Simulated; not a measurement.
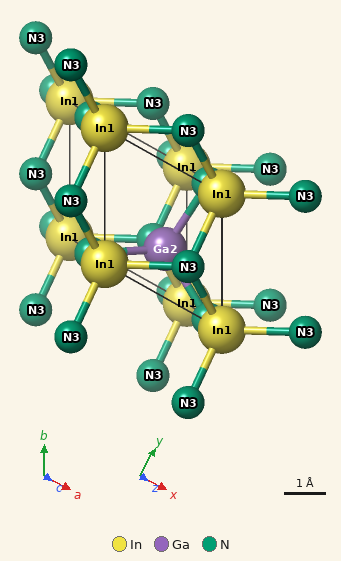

Energy scan for a crystal of InGaN2 (P3m1), in which the cell is strained in shear in the xy plane, with the atoms kept at their fractional coordinates. x, y and z are the Cartesian axes of the input. The picture shows the reference cell. A ball-and-stick model of the cell of the calculation, seen along the c axis, with a slight tilt.

All numbers below come from DFT PBEsol, scalar-relativistic, plane waves, PAW. Settings: plane-wave cutoff 420 eV; k-point mesh 12 × 12 × 6; occupations gaussian; smearing width 0.03 eV; no spin polarisation. Energies (free energies at the smearing named) are counted from the relaxed crystal.

```
CELL_PARAMETERS angstrom
3.35356 0.00000 0.00000
-1.67678 2.90426 0.00000
0.00000 0.00000 5.49971
ATOMIC_POSITIONS crystal
In 0.00000 0.00000 0.99711
Ga 0.66667 0.33333 0.49592
N 0.66667 0.33333 0.14601
N 0.00000 0.00000 0.60256
```

> Give the energy at each point (the strain: −0.0200, −0.0150, −0.0100, −0.0050, 0.0000, 0.0050, 0.0075, 0.0100, 0.0125, 0.0150, 0.0175, 0.0200).

| engineering shear strain | E − E(ref) (meV/atom) |
| --- | --- |
| −0.0200 | 1.92 |
| −0.0150 | 1.08 |
| −0.0100 | 0.48 |
| −0.0050 | 0.12 |
| 0.0000 | 0.00 |
| 0.0050 | 0.12 |
| 0.0075 | 0.27 |
| 0.0100 | 0.48 |
| 0.0125 | 0.75 |
| 0.0150 | 1.08 |
| 0.0175 | 1.46 |
| 0.0200 | 1.92 |

Points that are alike by symmetry were computed once.

Of the computed points the lowest is at the strain 0.00, 0.00 meV/atom. The curvature at zero strain, (1/V) d²E/dε², is about 120 GPa; it is C₆₆ with clamped ions. The distortion takes the space group from P3m1 to P1. At the strain −0.02 the cell of the drawing goes b 3.354 → 3.383 Å, γ 120.0° → 120.9°.

Cost: 8 of the runs behind this (PBEsol single point; inputs of 4 atoms) took 9.1 to 38 s of wall time each (median 27 s), on one thread of Intel Xeon 6975P-C (Granite Rapids). Launch command: `dft run input.yaml --threads 1 --pin off --max-ram 2560MiB --backend cpu --events-out ev --progress --plain --runs-dir out`. The hosts were shared, and the program was a development build.
